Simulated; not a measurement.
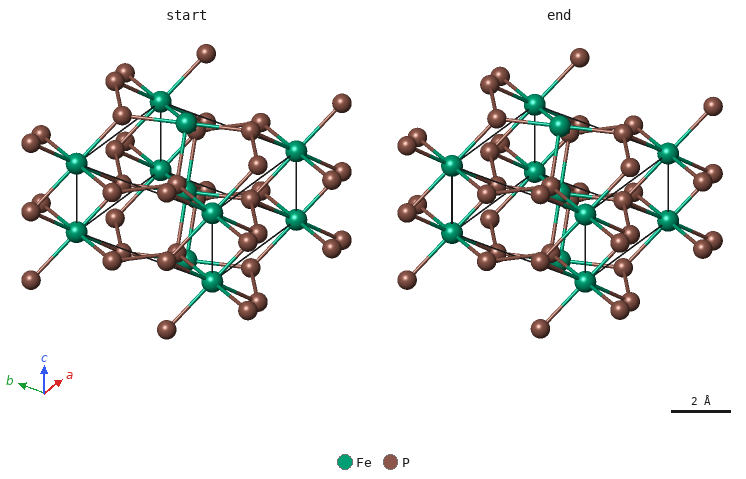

The structure of crystalline FeP₂ (set up in Pnnm) before (left) and after (right) a relaxation, at one scale.

The picture is a ball-and-stick view of the cell of the calculation, seen from a free direction.

Case: relaxed again under DFT LDA, scalar-relativistic, plane waves, PAW.

Method: DFT LDA, scalar-relativistic, plane waves, PAW.

The input:
```yaml
crystal:
  lattice:
    - [4.9593675083, 0.0, 0.0]
    - [0.0, 5.6428866915, 0.0]
    - [0.0, 0.0, 2.7228713243]
  atoms:
    - { symbol: Fe, position: [0.5, 0.5, 0.5] }
    - { symbol: Fe, position: [0.0, 0.0, 0.0] }
    - { symbol: P, position: [0.3292036842, 0.8677147646, 0.5] }
    - { symbol: P, position: [0.6707963158, 0.1322852354, 0.5] }
    - { symbol: P, position: [0.1707963158, 0.3677147646, 0.0] }
    - { symbol: P, position: [0.8292036842, 0.6322852354, 0.0] }
basis:
  ecutwfc: 420
kpoints:
  mp_grid: { grid: [8, 6, 14] }
hamiltonian:
  xc: lda
scf:
  occupations: { method: gaussian, width: 0.02 }
output:
  forces: true
  stress: true
  eigenvalues: true
relax:
  adjacent_minimum: "off"
  f_tol: 0.005
  max_steps: 50
  cell: { stress_tol: 0.05 }
```

Command:
```bash
dft run input.yaml --threads 1 --pin off --max-ram 2560MiB --backend cpu --events-out ev --progress --plain --runs-dir out
```

What changed between the two?

Answer. Over 5 accepted moves (7 points after the start) the energy falls by 21.1 meV per atom. Largest force component: 0.21 eV/Å at the start, 0.00013 eV/Å at the end. The pressure goes from −9.84 to 0.00 GPa. The SCF was repeated twice at an unchanged geometry on a basis and grid sized afresh for the cell, which shifted the energy by 0.4 meV per atom at most. The largest moves relative to the cell, 0.008 Å, are those of P3, P4, P5 and P6. P4 goes along [3 2 0]. Fe stays in place. The drawn cell changes as follows: a 4.959 → 4.888 Å (−1.4 %), b 5.643 → 5.543 Å (−1.8 %), c 2.723 → 2.670 Å (−1.9 %); the volume changes by −5.1 %. Near-neighbour distances that change, for instance: Fe1–P3 2.241 → 2.200 Å, Fe1–P5 2.253 → 2.213 Å, P3–P4 2.258 → 2.239 Å. The space group stays Pnnm (No. 58). Cost: 97 s on 1 thread of Intel(R) Xeon(R) 6975P-C (Granite Rapids) (shared host), peak memory 0.62 GiB.
